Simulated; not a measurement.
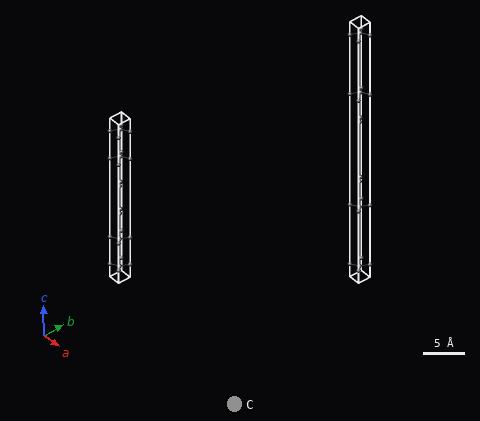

Two geometries of a crystal of C (set up in R-3m), drawn at one scale. One is the start of a relaxation, the other its converged end. A ball-and-stick model of the conventional cell (3 times the calculation's cell), seen from a free direction. Lengths and directions refer to the drawn axes.

Level of theory: DFT PBE+D3(BJ), scalar-relativistic, plane waves, PAW. (plane-wave cutoff 420 eV; k-point mesh 18 × 18 × 18; occupations gaussian; smearing width 0.1 eV; no spin polarisation; cell and atoms relaxed; force threshold 0.005 eV/Å; at most 80 steps)

Which of the two is the end point?

The left one is the relaxed one. After 18 accepted moves (24 points after the start) the energy has fallen by 24.5 meV per atom. Largest force component: 0.19 eV/Å at the start, 0.00015 eV/Å at the end. Pressure: 1.14 GPa at the start and −0.02 GPa at the end. The line search rejected the trial step at point 17 of the run, counted from 0. At 5 points the geometry stayed and the basis and grid were re-selected for the new cell (energy shift of 2.0 meV per atom at most each time). The largest moves relative to the cell, 0.65 Å, are those of C atoms. The volume changes by −37.6 %, with a = b 2.460 → 2.465 Å (+0.2 %), c 33.450 → 20.804 Å (−37.8 %). The space group stays R-3m (No. 166). The run took 69 s on 4 threads of AMD EPYC 9R45 96-Core Processor (Zen 5), with other jobs on the host, peak memory 0.77 GiB.
